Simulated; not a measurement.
# MgGeN2: band edges up the ladder, part 2 of 2

Aim: the gap, band edges and levels at named points of MgGeN2.

unnamed code; DFT PBEsol, scalar-relativistic, plane waves, PAW. Steps at another level of theory say so in their titles or inputs.

## (4) Levels with HSE06

input.yaml

```yaml
crystal:
  lattice:
    - [5.5018554377, 0.0, 0.0]
    - [0.0, 6.6243416527, 0.0]
    - [0.0, 0.0, 5.176940048]
  atoms:
    - { symbol: Mg, position: [0.5845846605, 0.8767410584, 0.9997699305] }
    - { symbol: Mg, position: [0.9154153395, 0.3767410584, 0.4997699305] }
    - { symbol: Mg, position: [0.4154153395, 0.1232589416, 0.4997699305] }
    - { symbol: Mg, position: [0.0845846605, 0.6232589416, 0.9997699305] }
    - { symbol: Ge, position: [0.0735634287, 0.1258918198, 0.0073528086] }
    - { symbol: Ge, position: [0.9264365713, 0.8741081802, 0.5073528086] }
    - { symbol: Ge, position: [0.4264365713, 0.6258918198, 0.5073528086] }
    - { symbol: Ge, position: [0.5735634287, 0.3741081802, 0.0073528086] }
    - { symbol: "N", position: [0.6002039568, 0.856278529, 0.405514951] }
    - { symbol: "N", position: [0.3997960432, 0.143721471, 0.905514951] }
    - { symbol: "N", position: [0.8997960432, 0.356278529, 0.905514951] }
    - { symbol: "N", position: [0.1002039568, 0.643721471, 0.405514951] }
    - { symbol: "N", position: [0.5597421723, 0.393209228, 0.3673623099] }
    - { symbol: "N", position: [0.0597421723, 0.106790772, 0.3673623099] }
    - { symbol: "N", position: [0.9402578277, 0.893209228, 0.8673623099] }
    - { symbol: "N", position: [0.4402578277, 0.606790772, 0.8673623099] }
basis:
  ecutwfc: 420
kpoints:
  mp_grid: { grid: [4, 2, 4] }
  band_path:
    path:
      - [0.0, 0.0, 0.0]
      - [0.5, 0.0, 0.0]
      - [0.5, 0.5, 0.0]
      - [0.0, 0.5, 0.0]
      - [0.0, 0.0, 0.5]
      - [0.5, 0.0, 0.5]
      - [0.5, 0.5, 0.5]
      - [0.0, 0.5, 0.5]
    npoints: 1
hamiltonian:
  xc: hse06
scf:
  occupations: { method: fixed }
  n_extra_bands: 11
output:
  eigenvalues: true
  write_density: true
  write_potential: true
  elf: true
  volumetric_format: npy
```

The run is started by

```sh
dft run input.yaml --threads 8 --pin off --max-ram 22528MiB --backend cpu --events-out ev --progress --plain --runs-dir out
```

What it wrote:

```text
Warning: RAYON_NUM_THREADS=8 ignored (pool sized by the plan → 8); use --threads N
scf.n_extra_bands = 11 over 68 filled bands (N_el = 136.0): the run solves 79 bands
Engine: dft, x86_64-unknown-linux-gnu
Pseudopotentials: kind: paw
Pseudopotential: Mg, paw, valence charge 10, recommended cutoff 420 eV (normal), Mg.paw
Pseudopotential: Ge, paw, valence charge 14, recommended cutoff 420 eV (normal), Ge.paw
Pseudopotential: N, paw, valence charge 5, recommended cutoff 420 eV (normal), N.paw
Functional definition: HSE06
  parameter a = 0.25
  parameter omega = 0.11/bohr
  exchange = pbe_x - a*pbe_x_sr(omega) + a*exact_x_sr(omega)
  correlation = pbe_c
davidson cushion auto → on  (no smearing: the cushion is to keep the highest requested band from converging to the state above it; pin scf.eigensolver.cushion to override)
Crystal: 16 atoms, lattice volume = 188.680 Å³
Basis set: ecut = 420 eV, 3705 PW (Γ)
Bands: 79, of which v1, the nominal top of the filled ones, is band 68 counted from 1 (67 counted from 0)
Symmetry: 4 space group operations
Space group: Pna21 (ITA 33), of the structure as read, at distance tolerance 5.7e-5 Å
k-points: 18 of 32 (time reversal used)
Non-local potential: Mg, projectors of the file, l = 0: 3, l = 1: 2, l = 2: 1
Non-local potential: Ge, projectors of the file, l = 0: 2, l = 1: 2, l = 2: 3, l = 3: 1
Non-local potential: N, projectors of the file, l = 0: 2, l = 1: 2, l = 2: 1
PAW form: soft (Blöchl's): semilocal exchange-correlation on the pseudo side does not see the compensation charge
PAW frozen core: Mg, regenerated for the run's functional, and the local potential with it (the file was generated under x = pbe(κ = 0.804, μ = 0.2195149727645171), c = pbe(β = 0.06672455060314922))
PAW frozen core: Ge, regenerated for the run's functional, and the local potential with it (the file was generated under x = pbe(κ = 0.804, μ = 0.2195149727645171), c = pbe(β = 0.06672455060314922))
PAW frozen core: N, regenerated for the run's functional, and the local potential with it (the file was generated under x = pbe(κ = 0.804, μ = 0.2195149727645171), c = pbe(β = 0.06672455060314922))
PAW one-centre angular grid: Mg, 110 points (default); XC on 96 Gauss nodes
PAW one-centre angular grid: Ge, 590 points (default); XC on 64 Gauss nodes
PAW one-centre angular grid: N, 110 points (default); XC on 64 Gauss nodes
Initial density: superposition of atomic densities (neutral atoms: chi_scale 0, normalization atom), corrected by the library's trained network
Initial wavefunctions: pseudopotential atomic-orbital guess
Functional: x = pbe(κ = 0.804, μ = 0.2195149727645171), c = pbe(β = 0.06672455060314922), warm-up for x = pbe(κ = 0.804, μ = 0.2195149727645171) + 0.25 (exact − pbe) at short range (hse, ω = 0.20786987370883472 Å⁻¹), c = pbe(β = 0.06672455060314922); HSE06 as pw.x's `hse` composes it (authors' and Libxc's form: `xc: wpbeh`)
SCF iter   1: F=—  HF=-27955.978979 eV  |F-HF|=—  |Δ(HF+E_count)|=         —  Δρ=1.09e-3  dr2=9.14e-4  ethr=1.77e-3  ⟨swp⟩=8.1  Hψ=6310  notcnv=0
preconditioner: auto → none  [insulator: Δε(μ)=2.802 eV  Ē_g=18.575 eV  n_scr=52 (ndim 8)  ℏωp=27.6 eV  f_vac=0.008]
SCF iter   2: F=-27955.980107 eV  HF=-27955.980142 eV  |F-HF|=3.53e-5  |Δ(HF+E_count)|=   1.16e-3  Δρ=5.42e-4  dr2=1.89e-4  ethr=6.72e-7  ⟨swp⟩=6.1  Hψ=5477  notcnv=0
SCF 1 stopped early in 2 iterations: F = -27955.980107 eV  dr2 = 1.89e-4
Initial density: handed on by an earlier stage of this run
Initial wavefunctions: those handed on with the density
Functional: x = pbe(κ = 0.804, μ = 0.2195149727645171) + 0.25 (exact − pbe) at short range (hse, ω = 0.20786987370883472 Å⁻¹), c = pbe(β = 0.06672455060314922); HSE06 as pw.x's `hse` composes it (authors' and Libxc's form: `xc: wpbeh`)
Exchange kernel: α = 0.2500, screened, ω = 0.2079 Å⁻¹, Wigner–Seitz truncation, v(0) = 1032.3320 eV·Å³, q-mesh 4×2×4, nearest image of the exchange supercell L = 13.25 Å, pair-density grid 30×36×30, without the augmentation charges, whose exchange is taken in its separable form by FFT convolution over the k-point mesh (sized by the pseudopotential files, 40×45×36 at the most), smooth part of the exact exchange by density-matrix convolution
Frozen-core exchange: fock
SCF iter   1: F=—  HF=-27960.497376 eV  |F-HF|=—  |Δ(HF+E_count)|=         —  Δρ=1.09e-2  dr2=8.33e-2  ethr=1.39e-6  ⟨swp⟩=8.4  Hψ=7514  notcnv=0
preconditioner: auto → none  [insulator: Δε(μ)=4.032 eV  Ē_g=21.429 eV  n_scr=52 (ndim 8)  ℏωp=27.6 eV  f_vac=0.009]
SCF iter   2: F=—  HF=-27960.446972 eV  |F-HF|=—  |Δ(HF+E_count)|=   5.04e-2  Δρ=3.84e-3  dr2=1.91e-2  ethr=1.39e-6  ⟨swp⟩=4.0  Hψ=5095  notcnv=0
SCF iter   3: F=—  HF=-27960.443667 eV  |F-HF|=—  |Δ(HF+E_count)|=   3.30e-3  Δρ=1.36e-3  dr2=5.42e-3  ethr=1.39e-6  ⟨swp⟩=4.0  Hψ=4278  notcnv=0
SCF iter   4: F=—  HF=-27960.487667 eV  |F-HF|=—  |Δ(HF+E_count)|=   4.40e-2  Δρ=1.23e-3  dr2=2.11e-3  ethr=9.26e-7  ⟨swp⟩=5.0  Hψ=5730  notcnv=0
SCF iter   5: F=—  HF=-27960.486970 eV  |F-HF|=—  |Δ(HF+E_count)|=   6.97e-4  Δρ=3.15e-4  dr2=2.49e-4  ethr=9.26e-7  ⟨swp⟩=3.0  Hψ=4221  notcnv=0
iter 6 solved again at ethr=1.46e-9 eV; its pass at ethr=1.37e-7 eV (dr2=1.98e-6 eV) is discarded
SCF iter   6: F=—  HF=-27960.486910 eV  |F-HF|=—  |Δ(HF+E_count)|=   5.99e-5  Δρ=4.67e-5  dr2=8.70e-5  ethr=1.46e-9  ⟨swp⟩=3.2  Hψ=7220  notcnv=0
SCF iter   7: F=—  HF=-27960.487487 eV  |F-HF|=—  |Δ(HF+E_count)|=   5.76e-4  Δρ=1.70e-4  dr2=6.40e-5  ethr=1.42e-9  ⟨swp⟩=7.3  Hψ=6268  notcnv=0  defer=5
SCF iter   8: F=-27960.487465 eV  HF=-27960.487467 eV  |F-HF|=1.33e-6  |Δ(HF+E_count)|=   2.00e-5  Δρ=2.52e-5  dr2=4.21e-6  ethr=1.42e-9  ⟨swp⟩=4.2  Hψ=5201  notcnv=0
SCF 2 stopped early in 8 iterations: F = -27960.487465 eV  dr2 = 4.21e-6
hybrid outer 1: dexx = +4.926e-2 eV, tail = 3.40e-4 eV
Exchange kernel: α = 0.2500, screened, ω = 0.2079 Å⁻¹, Wigner–Seitz truncation, v(0) = 1032.3320 eV·Å³, q-mesh 4×2×4, nearest image of the exchange supercell L = 13.25 Å, pair-density grid 30×36×30, without the augmentation charges, whose exchange is taken in its separable form by FFT convolution over the k-point mesh (sized by the pseudopotential files, 40×45×36 at the most), smooth part of the exact exchange by density-matrix convolution
Frozen-core exchange: fock
SCF iter   1: F=—  HF=-27960.487387 eV  |F-HF|=—  |Δ(HF+E_count)|=         —  Δρ=5.59e-5  dr2=3.31e-6  ethr=1.25e-6  ⟨swp⟩=3.5  Hψ=3280  notcnv=0
preconditioner: auto → none  [insulator: Δε(μ)=4.092 eV  Ē_g=21.365 eV  n_scr=52 (ndim 8)  ℏωp=27.6 eV  f_vac=0.016]
iter 2 solved again at ethr=1.52e-10 eV; its pass at ethr=1.90e-9 eV (dr2=2.06e-7 eV) is discarded
SCF iter   2: F=—  HF=-27960.487391 eV  |F-HF|=—  |Δ(HF+E_count)|=   3.46e-6  Δρ=1.43e-5  dr2=7.11e-7  ethr=1.52e-10  ⟨swp⟩=2.4  Hψ=9008  notcnv=0  defer=1
SCF iter   3: F=-27960.487392 eV  HF=-27960.487392 eV  |F-HF|=3.94e-8  |Δ(HF+E_count)|=   1.24e-6  Δρ=8.54e-6  dr2=7.86e-8  ethr=1.52e-10  ⟨swp⟩=6.1  Hψ=4934  notcnv=0  defer=3
SCF 3 converged in 3 iterations: F = -27960.487392 eV  dr2 = 7.86e-8
hybrid outer 2: dexx = +1.531e-6 eV, tail = 3.03e-7 eV, Δε = 2.62e-3 eV (about 1.97e-4 eV left of the loop's levels)
the search or the solves at the SCF's close seem to have found levels that the self-consistency loop had missed (the run counts 1). By its estimate they hold under 1e-12 electrons; where the run keeps them, the occupations were computed again with them
NSCF: frozen V_eff on 8 k-points
hybrid SCF converged: 2 outer / 11 inner (+2 warm-up), last move |dexx| = 1.53e-6 eV, tail = 3.03e-7 eV
Stability not checked: this state was not tested for a lower state beside it, because the functional holds exact exchange (a hybrid, or Hartree-Fock), whose exchange loop this test does not read (fock_operator; see scf.lower_state_search)
Free energy (F): -27960.487392 eV
Frozen-core exchange: fock
Harris-Foulkes:  -27960.487392 eV  (|F-HF|=3.94e-8)
Internal energy: -27960.487392 eV  (E = F + TS)
E sigma→0 (E₀):  -27960.487392 eV
Fermi energy:    7.424570 eV
--- Per-component energies (eV) ---
  E_band       = -2061.824977
  E_kinetic    = 1809.043966
  E_local      = -16660.203264  (includes V_loc(G=0)·N_el)
  E_nonlocal   = 2432.486254
  E_hartree    = 6650.263614
  E_xc         = -730.495432
  E_vxc        = -823.556346  (∫ρ·V_xc dr)
  E_exx        = -535.642416  (= α·E_x^exact, valence–valence)
  E_paw        = -9924.823313  (= ΣΔE_a)
  E_vpaw       = -1048.853719  (= ΣTr[D̂ρ^β])
  E_aug_tail   = 0.001855  (compensation charges beyond the density's cutoff)
  E_ewald      = -10999.340463
  E_core_change = -1.778192  (= ΣΔE_core)
  E_smearing   = -0.000000  (= −TS)
  E_closure    = -0.000000  (closes the sum)
  Σ components = -27960.487392   (vs F -27960.487392, Δ=3.64e-12)
--- Band table (eV; the first three rows and the last of 18) ---
  k-point 0: bands = ["-70.2258", "-70.2248", "-70.2247", "-70.2237", "-35.1500", "-35.1473", "-35.1434", "-35.1355", "-35.1353", "-35.1301", "-35.1245", "-35.1241", "-35.1153", "-35.1116", "-35.1106", "-35.1067", "-18.7715", "-18.7710", "-18.7591", "-18.7441", "-18.7437", "-18.7185", "-18.7155", "-18.6879", "-18.6858", "-18.6747", "-18.6725", "-18.6695", "-18.6145", "-18.6066", "-18.6035", "-18.5934", "-18.5927", "-18.5886", "-18.5821", "-18.5807", "-9.9395", "-8.3723", "-8.2396", "-6.8230", "-6.8073", "-6.6153", "-6.4868", "-6.4597", "-1.5562", "0.0013", "0.8574", "2.1844", "2.3670", "2.5207", "2.6591", "2.9245", "3.6653", "3.7952", "4.2811", "4.8901", "5.3669", "5.4087", "5.6739", "5.7658", "5.9621", "5.9624", "6.7220", "6.7471", "6.7972", "7.1604", "7.3342", "7.4246", "11.5162", "13.9682", "13.9766", "14.3860", "14.8006", "14.8549", "15.0294", "15.7963", "16.2236", "17.0471", "17.4988"]
  k-point 1: bands = ["-70.2257", "-70.2249", "-70.2246", "-70.2239", "-35.1496", "-35.1477", "-35.1423", "-35.1366", "-35.1341", "-35.1296", "-35.1268", "-35.1259", "-35.1137", "-35.1108", "-35.1101", "-35.1069", "-18.7687", "-18.7645", "-18.7602", "-18.7442", "-18.7439", "-18.7253", "-18.7138", "-18.6907", "-18.6838", "-18.6741", "-18.6739", "-18.6706", "-18.6104", "-18.6046", "-18.6005", "-18.5953", "-18.5919", "-18.5909", "-18.5851", "-18.5823", "-9.7113", "-8.4641", "-8.1518", "-6.9067", "-6.8245", "-6.7803", "-6.6287", "-6.5902", "-1.3773", "0.2287", "0.6009", "1.7702", "2.5491", "2.6224", "2.7218", "3.6241", "3.7508", "3.7818", "4.4400", "4.5300", "5.1467", "5.5924", "5.9789", "6.0151", "6.0513", "6.2987", "6.3675", "6.6438", "6.8042", "6.9762", "7.0361", "7.2409", "12.5066", "13.4006", "13.8463", "13.9766", "14.9666", "15.1131", "15.4238", "15.5842", "16.7757", "16.7796", "16.8388"]
  k-point 2: bands = ["-70.2253", "-70.2253", "-70.2243", "-70.2243", "-35.1487", "-35.1487", "-35.1395", "-35.1395", "-35.1310", "-35.1310", "-35.1283", "-35.1283", "-35.1116", "-35.1116", "-35.1080", "-35.1080", "-18.7639", "-18.7639", "-18.7487", "-18.7487", "-18.7415", "-18.7415", "-18.7024", "-18.7024", "-18.6779", "-18.6779", "-18.6726", "-18.6726", "-18.6012", "-18.6012", "-18.5996", "-18.5996", "-18.5932", "-18.5932", "-18.5862", "-18.5862", "-9.1088", "-9.1088", "-7.5536", "-7.5536", "-6.8172", "-6.8172", "-6.6928", "-6.6928", "-0.7466", "-0.7466", "1.2860", "1.2860", "2.8211", "2.8211", "3.3167", "3.3167", "4.1289", "4.1289", "4.3293", "4.3293", "5.1796", "5.1796", "5.6933", "5.6933", "6.4774", "6.4774", "6.5733", "6.5733", "6.9315", "6.9315", "7.0222", "7.0222", "13.5383", "13.5383", "13.6557", "13.6557", "14.7433", "14.7433", "15.2214", "15.2214", "16.7599", "16.7599", "16.9927"]
  k-point 17: bands = ["-70.2248", "-70.2248", "-70.2248", "-70.2248", "-35.1445", "-35.1445", "-35.1429", "-35.1429", "-35.1320", "-35.1320", "-35.1296", "-35.1296", "-35.1095", "-35.1095", "-35.1087", "-35.1087", "-18.7647", "-18.7647", "-18.7584", "-18.7584", "-18.7195", "-18.7195", "-18.7189", "-18.7189", "-18.6782", "-18.6782", "-18.6663", "-18.6663", "-18.6047", "-18.6047", "-18.6020", "-18.6020", "-18.5884", "-18.5884", "-18.5854", "-18.5854", "-8.3597", "-8.3597", "-8.3434", "-8.3434", "-6.8944", "-6.8944", "-6.8900", "-6.8900", "0.3555", "0.3555", "0.6666", "0.6666", "3.0209", "3.0209", "3.5039", "3.5039", "4.4362", "4.4362", "4.6991", "4.6991", "5.1148", "5.1148", "5.2393", "5.2393", "5.7970", "5.7970", "6.2915", "6.2915", "6.8804", "6.8804", "6.9122", "6.9122", "14.0818", "14.0818", "14.4912", "14.4912", "14.6293", "14.6293", "14.8571", "14.8571", "16.3679", "16.3679", "16.5805"]
```

It took 3.6 min on 8 threads of AMD EPYC (Zen 3), shared host; peak memory 4.6 GiB.

Levels at named points, in eV from the top of the last band filled by count:

```tsv
point	band 66	band 67	band 68	band 69	band 70	band 71
Γ	-0.26	-0.09	0.00	4.09	6.54	6.55
X	-0.38	-0.33	-0.33	6.13	6.13	6.34
S	-0.57	-0.53	-0.53	6.97	6.97	7.12
Y	-0.65	-0.34	-0.34	5.98	5.98	6.63
Z	-0.49	-0.40	-0.40	6.11	6.11	6.23
U	-0.61	-0.61	-0.61	6.05	6.05	6.05
R	-0.54	-0.51	-0.51	6.66	6.66	7.07
T	-0.74	-0.27	-0.27	6.87	6.87	7.09
```

## (5) All levels side by side

```tsv
level	k mesh	gap (eV)	least direct gap (eV)	top at	bottom at	CPU time (s)
PBEsol on the hybrid's mesh	4×2×4	2.74	2.74	Γ	Γ	65
HSE06	4×2×4	4.09	4.09	Γ	Γ	1400
```

Gaps are by band count over the mesh and the named points; a gap of 0 means that the bands overlap or touch.

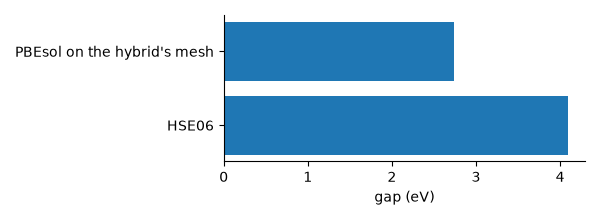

The gap at each level.

## (6) Summary of results

What follows sums up all 2 parts.

```
  quantity            value
gap, HSE06  4.09 eV, direct
```

In words: At HSE06 the gap is 4.09 eV, from Γ to Γ.
